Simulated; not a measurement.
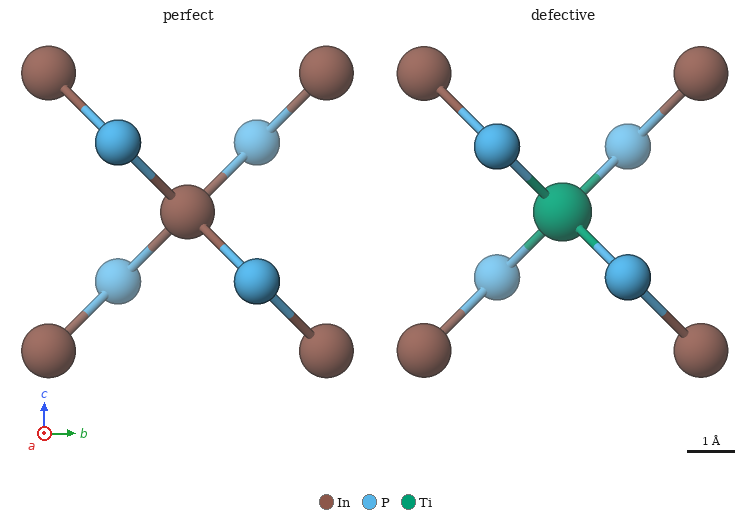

Left: perfect InP. Right: the same region with one point defect, after relaxing the atoms in a supercell of 32 sites. The picture is a ball-and-stick view of the atoms within 4.6 Å of one point, in a slice 3.4 Å thick across the line of sight, seen along the a axis.

Theory: DFT PBE, scalar-relativistic, plane waves, PAW. Set-up: plane-wave cutoff 420 eV; k-point mesh 2 × 2 × 2; occupations gaussian; smearing width 0.02 eV; mesh shifted by (0.5, 0.5, 0.5); collinear spin. The cell is small and the k-mesh coarse, so the numbers are rough. A uniform background neutralises the charged cell. The axes drawn are those of the host's conventional cell.

Which defect is it?

An indium atom is replaced by titanium.

The charge state of the cell is +1.

How does the lattice respond?

In the host the In atom has 4 P at 2.58 Å; the Ti atom ends with 4 P at 2.43 Å. Of the host's atoms, a phosphorus atom moves furthest from its site, by 0.15 Å. The cell ends without a net magnetic moment.

Wall-clock times with 32 atoms in the input, where recorded: PBE single point, 11 s on 4 threads of Arm Neoverse V2; PBE relaxation, 4.5 min on 4 threads of Arm Neoverse V1. Each time covers all that its run computed. The machines were shared with other jobs. The program was a development build.
